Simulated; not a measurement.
# MgO: phonon calculation

MgO (Fm-3m, 2 atoms in the cell), computed with DFT PBEsol, scalar-relativistic, plane waves, PAW, no spin polarisation.

The structure derives from an entry of the Crystallography Open Database. It belongs to a series of runs on one base structure; here: zone-centre phonons at 1 GPa.

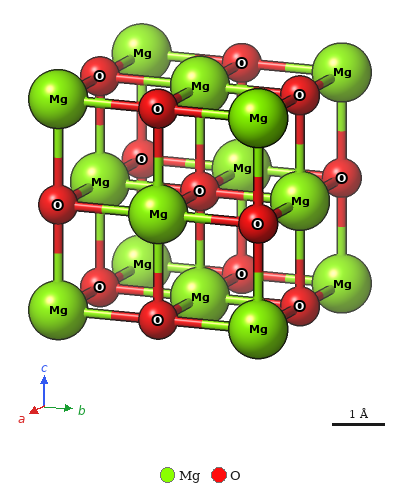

*The input geometry (ball-and-stick view of the cell 4 times as large as that of the calculation, set on its symmetry axes, seen slightly off an axis).*

Near neighbours in the crystal (not all of them lie inside the picture): Mg has 6 O at 2.10 Å; O has 6 Mg at 2.10 Å.

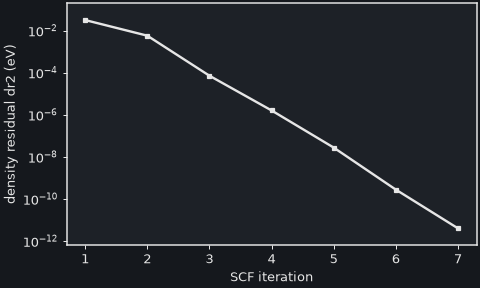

*Convergence of the self-consistent field: density residual dr2 against the SCF iteration.*

The residual falls at every step.

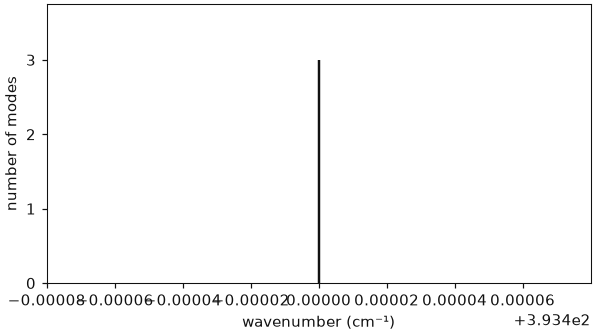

*Optical phonons at the zone centre (no LO–TO term); neighbouring modes closer than 3 cm⁻¹ are counted in one stick.*

3 modes from 393 to 393 cm⁻¹, none imaginary.

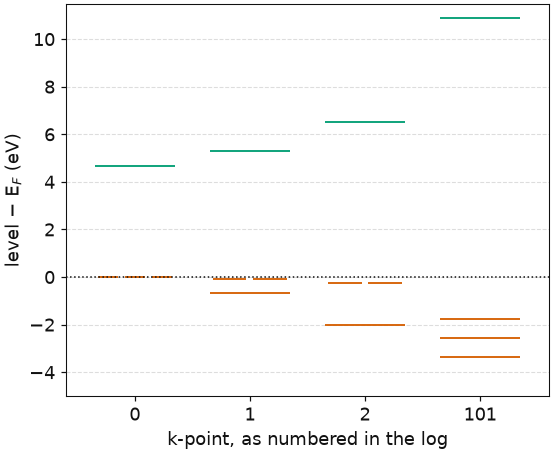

*Kohn–Sham levels near the Fermi level (dotted) at the few k-points that the log prints; levels within 0.02 eV of each other stand side by side.*

Among these points the highest filled and lowest empty levels are 4.68 eV apart, which is the gap on the mesh.

The input and output of the run follow.

### Input
```yaml
crystal:
  lattice:
    - [0.0, 2.1026649914, 2.1026649914]
    - [2.1026649914, 0.0, 2.1026649914]
    - [2.1026649914, 2.1026649914, 0.0]
  atoms:
    - { symbol: Mg, position: [0.0, 0.0, 0.0] }
    - { symbol: O, position: [0.5, 0.5, 0.5] }
basis:
  ecutwfc: 420
kpoints:
  mp_grid: { grid: [10, 10, 10] }
hamiltonian:
  xc: pbesol
scf:
  occupations: { method: fixed }
output:
  eigenvalues: true
phonons:
  method: dfpt
  dielectric: true
  rigid_motions: translations
  eigenvectors: true
```

Run as:
```bash
dft run input.yaml --threads 1 --pin off --max-ram 3072MiB --backend cpu --events-out ev --progress --plain --runs-dir out
```

### Log
```
Engine: dft, aarch64-unknown-linux-gnu
Pseudopotentials: kind: paw
Pseudopotential: Mg, paw, valence charge 10, recommended cutoff 420 eV (normal), Mg.paw
Pseudopotential: O, paw, valence charge 6, recommended cutoff 420 eV (normal), O.paw
Functional definition: PBEsol
  exchange = pbesol_x
  correlation = pbesol_c
Crystal: 2 atoms, lattice volume = 18.593 Å³
Basis set: ecut = 420 eV, 339 PW (Γ), exchange–correlation on 40×40×40 points (8 copies of the dense FFT grid, shifted against one another)
Bands: 12, of which v1, the nominal top of the filled ones, is band 8 counted from 1 (7 counted from 0)
Symmetry: 48 space group operations
k-points: 102 of 1000 (irreducible under 8 space group operations, time reversal used)
Non-local potential: Mg, projectors of the file, l = 0: 3, l = 1: 2, l = 2: 1
Non-local potential: O, projectors of the file, l = 0: 2, l = 1: 2, l = 2: 1
PAW form: soft (Blöchl's): semilocal exchange-correlation on the pseudo side does not see the compensation charge
PAW frozen core: Mg, regenerated for the run's functional, and the local potential with it (the file was generated under x = pbe(κ = 0.804, μ = 0.2195149727645171), c = pbe(β = 0.06672455060314922))
PAW frozen core: O, regenerated for the run's functional, and the local potential with it (the file was generated under x = pbe(κ = 0.804, μ = 0.2195149727645171), c = pbe(β = 0.06672455060314922))
PAW one-centre angular grid: Mg, 110 points (default); XC on 64 Gauss nodes
PAW one-centre angular grid: O, 110 points (default); XC on 64 Gauss nodes
Initial density: superposition of atomic densities (neutral atoms: chi_scale 0, normalization atom), corrected by the library's trained network
Initial wavefunctions: pseudopotential atomic-orbital guess
Functional: x = pbesol(κ = 0.804, μ = 0.12345679012345678), c = pbesol(β = 0.046)
SCF iter   1: F=—  HF=-2475.880709 eV  |F-HF|=—  |Δ(HF+E_count)|=         —  Δρ=1.47e-2  dr2=3.17e-2  ethr=1.77e-3  ⟨swp⟩=4.7  Hψ=6380  notcnv=0  defer=181
preconditioner: auto → none  [insulator: Δε(μ)=4.555 eV  Ē_g=18.346 eV  n_scr=8 (ndim 8)  ℏωp=24.4 eV  f_vac=0.000  ε∞_Penn≈2.8]
SCF iter   2: F=—  HF=-2475.872854 eV  |F-HF|=—  |Δ(HF+E_count)|=   7.86e-3  Δρ=6.90e-3  dr2=5.74e-3  ethr=1.98e-4  ⟨swp⟩=2.1  Hψ=2521  notcnv=0  defer=202
SCF iter   3: F=—  HF=-2475.871032 eV  |F-HF|=—  |Δ(HF+E_count)|=   1.82e-3  Δρ=8.64e-4  dr2=7.19e-5  ethr=3.59e-5  ⟨swp⟩=2.0  Hψ=1741  notcnv=0  defer=202
SCF iter   4: F=—  HF=-2475.871013 eV  |F-HF|=—  |Δ(HF+E_count)|=   1.89e-5  Δρ=1.45e-4  dr2=1.61e-6  ethr=4.50e-7  ⟨swp⟩=2.0  Hψ=1685  notcnv=0  defer=136
SCF iter   5: F=—  HF=-2475.871014 eV  |F-HF|=—  |Δ(HF+E_count)|=   8.62e-7  Δρ=1.96e-5  dr2=2.77e-8  ethr=1.00e-8  ⟨swp⟩=2.8  Hψ=1967  notcnv=0
SCF iter   6: F=—  HF=-2475.871014 eV  |F-HF|=—  |Δ(HF+E_count)|=   2.50e-8  Δρ=2.45e-6  dr2=2.79e-10  ethr=1.73e-10  ⟨swp⟩=2.3  Hψ=1754  notcnv=0
SCF iter   7: F=-2475.871014 eV  HF=-2475.871014 eV  |F-HF|=5.00e-12  |Δ(HF+E_count)|=  4.46e-10  Δρ=2.36e-7  dr2=4.04e-12  ethr=1.00e-12  ⟨swp⟩=7.9  Hψ=6477  notcnv=0
SCF 1 converged in 7 iterations: F = -2475.871014 eV  dr2 = 4.04e-12
  greatest PAW one-centre occupation: 1.000 electrons in one spin orbital (limit 2), on the Mg atom at site 0 (counted from 0), in its partial waves of l = 0
NSCF: frozen V_eff on 2 k-points
DFPT response loops at Γ: preconditioner auto → none (the input reference at scf.mixing.eps_inf says where Resta's filter doesn't serve); β = 0.50; Broyden in place of MSR1
SCF converged after 7 iterations
Free energy (F): -2475.871014 eV
Harris-Foulkes:  -2475.871014 eV  (|F-HF|=5.00e-12)
Internal energy: -2475.871014 eV  (E = F + TS)
E sigma→0 (E₀):  -2475.871014 eV
Fermi energy:    8.073218 eV
--- Per-component energies (eV) ---
  E_band       = -291.113682
  E_kinetic    = 255.126826
  E_local      = -1597.950322  (includes V_loc(G=0)·N_el)
  E_nonlocal   = 143.757138
  E_hartree    = 551.569062
  E_xc         = -103.962225
  E_vxc        = -133.959977  (∫ρ·V_xc dr)
  E_paw        = -433.077410  (= ΣΔE_a)
  E_vpaw       = -61.228049  (= ΣTr[D̂ρ^β])
  E_aug_tail   = 0.002515  (compensation charges beyond the density's cutoff)
  E_ewald      = -1291.430748
  E_core_change = 0.094150  (= ΣΔE_core)
  E_smearing   = -0.000000  (= −TS)
  E_closure    = 0.000000  (closes the sum)
  Σ components = -2475.871014   (vs F -2475.871014, Δ=0.00e0)
--- Band table (eV; the first three rows and the last of 102) ---
  k-point 0: bands = ["-63.7640", "-30.6779", "-30.6779", "-30.6779", "-9.1460", "8.0732", "8.0732", "8.0732", "12.7535", "23.7748", "23.7748", "23.7748"]
  k-point 1: bands = ["-63.7631", "-30.6868", "-30.6788", "-30.6788", "-9.0338", "7.4098", "8.0045", "8.0045", "13.3869", "22.4952", "24.0152", "24.0152"]
  k-point 2: bands = ["-63.7608", "-30.7098", "-30.6811", "-30.6811", "-8.7255", "6.0693", "7.8305", "7.8305", "14.5797", "20.9793", "24.5036", "24.5036"]
  k-point 101: bands = ["-63.7518", "-30.7390", "-30.7245", "-30.7103", "-7.4983", "4.6898", "5.5067", "6.3137", "18.9575", "19.8792", "20.1642", "23.9479"]
--- Phonons (Γ-DFPT): 2 representative perturbations + reference, on 102 of 1000 k-points (Σ response iterations 6) ---
  k mesh reduced under 8 symmetry operations, with k and −k counted as one. Each operation leaves every solved perturbation unchanged. A smaller set is not considered because the run solves the response to a homogeneous field
  ASR residual: 1.185e-4 → 0.000e0 eV/Å²; symmetrization residual: 4.869e-8 eV/Å²
  ASR residual per site (eV/Å²): 1.19e-4 1.12e-4
  Γ frequencies (cm⁻¹): 0.00 0.00 0.00 393.40 393.40 393.40
  ε∞ (high-frequency dielectric tensor):
        3.237726    -0.000000    -0.000000
        0.000000     3.237726    -0.000000
        0.000000     0.000000     3.237726
  ε⁰ (static dielectric tensor: ions relaxed, cell fixed):
       10.169566    -0.000000     0.000000
        0.000000    10.169566     0.000000
        0.000000     0.000000    10.169566
  ε⁰ − ε∞ (ionic part):
        6.931840     0.000000     0.000000
        0.000000     6.931840     0.000000
        0.000000     0.000000     6.931840
  softest optical mode at Γ: 393.40 cm⁻¹; the repairs (sum rule, projections) moved no ω² at Γ by more than (1.38 cm⁻¹)²
  Born effective charges Z* (e; rows j = field, columns β = displacement):
    site 0:
         1.97761   -0.00000    0.00000
         0.00000    1.97761    0.00000
         0.00000   -0.00000    1.97761
    site 1:
        -1.97761    0.00000   -0.00000
        -0.00000   -1.97761    0.00000
         0.00000    0.00000   -1.97761
  Z* charge neutrality: 2.119e-6 e pre-enforcement
  k-mesh period / interband length: 29.7 Å / 1.43 Å = 20.75 at k = (0.0000, 0.0000, 0.0000), direct gap 4.680 eV — 14 or more, which is no proof of convergence
  optical modes at Γ without the LO–TO term, one row a degenerate level:
      ω (cm⁻¹)  modes    IR ((D/Å)²/amu)
        393.40      3            28.0558
  optical modes at Γ + LO–TO along q̂ = [1.0000, 0.0000, 0.0000]:
      ω (cm⁻¹)  modes    IR ((D/Å)²/amu)
        393.40      2            18.7039
        697.22      1             9.3519
  optical modes at Γ + LO–TO along q̂ = [0.0000, 1.0000, 0.0000]:
      ω (cm⁻¹)  modes    IR ((D/Å)²/amu)
        393.40      2            18.7039
        697.22      1             9.3519
  optical modes at Γ + LO–TO along q̂ = [0.0000, 0.0000, 1.0000]:
      ω (cm⁻¹)  modes    IR ((D/Å)²/amu)
        393.40      2            18.7039
        697.22      1             9.3519
```

### File optical_modes.tsv
```
# format = dft-optical-modes/1
# cell_volume_ang3 = 1.859260519775594e1
# eps_inf = 3.237726475589727e0 -1.6434602192104412e-32 -6.162975822039155e-33 2.824697251767946e-32 3.237726475589727e0 -2.5679065925163143e-34 0e0 6.419766481290786e-35 3.237726475589727e0
# One row of degenerate optical modes each, rigid motions of the cell and of its bodies left out; wavenumber_inv_cm is that of the modes' mean omega^2, negative where that is. nan stands for what is not given.
# A row whose q is 0 0 0 is without the LO-TO term; the others hold that term of the approach to the zone centre along q, a Cartesian unit vector.
# oscillator_strength: the sum of Re conj(p) p^T over the row's modes, p that of Z* e/sqrt(mass) over the atoms, about the cell's centre of mass, e the mode's unit eigenvector; ir_intensity: its trace, 23.0708 in its unit to 1 in that of the other. The rows at q 0 0 0 hold the undamped dielectric function at nu cm^-1, of a cell of V A^3: eps_inf + (4.92064e7/V) sum oscillator_strength/(nu_row |nu_row| - nu^2). That is of the vibrations: a cell of net charge Q e and mass M amu holds -(4.92064e7/V) Q^2/(M nu^2) besides, of its free fall, and where the turns of a body are left out the sum lacks their strength.
# q_x	q_y	q_z	wavenumber_inv_cm	degeneracy	ir_intensity[(D/angstrom)^2/amu]	oscillator_strength_xx[e^2/amu]	oscillator_strength_xy[e^2/amu]	oscillator_strength_xz[e^2/amu]	oscillator_strength_yy[e^2/amu]	oscillator_strength_yz[e^2/amu]	oscillator_strength_zz[e^2/amu]
0e0	0e0	0e0	3.934018646143291e2	3	2.805583646777068e1	4.0535895660966553e-1	5.526730036740061e-34	4.210841932754327e-34	4.053589566096655e-1	-5.551115123125783e-17	4.053589566096654e-1
1e0	0e0	0e0	3.9340186461432916e2	2	1.8703890978513783e1	1.0048687000454908e-65	-1.9738321559785904e-33	4.210841932754325e-34	4.0535895660966553e-1	-2.7755575615628914e-17	4.0535895660966526e-1
1e0	0e0	0e0	6.972163302022409e2	1	9.351945489256895e0	4.0535895660966553e-1	2.5265051596525958e-33	0e0	1.5747100730520736e-65	0e0	0e0
0e0	1e0	0e0	3.9340186461432916e2	2	1.8703890978513787e1	4.0535895660966553e-1	2.5265051596525958e-33	4.210841932754326e-34	1.2491087244161937e-33	-2.250194234330402e-17	4.053589566096654e-1
0e0	1e0	0e0	6.972163302022409e2	1	9.351945489256895e0	9.61126753571822e-66	-1.97383215597859e-33	-9.393074110283422e-50	4.0535895660966553e-1	1.929022540832013e-17	9.179834076347303e-34
0e0	0e0	1e0	3.934018646143291e2	2	1.8703890978513787e1	4.0535895660966553e-1	5.526730036740064e-34	-1.0497047949117356e-49	4.053589566096654e-1	2.1557417591194594e-17	1.1464462438130946e-33
0e0	0e0	1e0	6.972163302022408e2	1	9.351945489256892e0	4.374194647366874e-67	-4.67497366680095e-50	4.210841932754327e-34	4.996434897664775e-33	-4.500388468660804e-17	4.053589566096654e-1
```

### Summary

| quantity | value |
| --- | --- |
| outcome | converged |
| space group (tolerance 0.01 Å) | Fm-3m (225) |
| electrons treated | 16 |
| free energy | −2475.8710 eV |
| Fermi energy | 8.073 eV |
| gap on the k-point mesh | 4.68 eV |
| ε∞ (xx, yy, zz) | 3.24, 3.24, 3.24 |
| Born charges (mean of the diagonal) | Mg1 (1.98 e); O2 (−1.98 e) |
| hardware | 1 thread of Arm Neoverse N1, 24 GiB of memory available, shared host |
| wall time | 17 s |
| peak memory | 0.34 GiB |
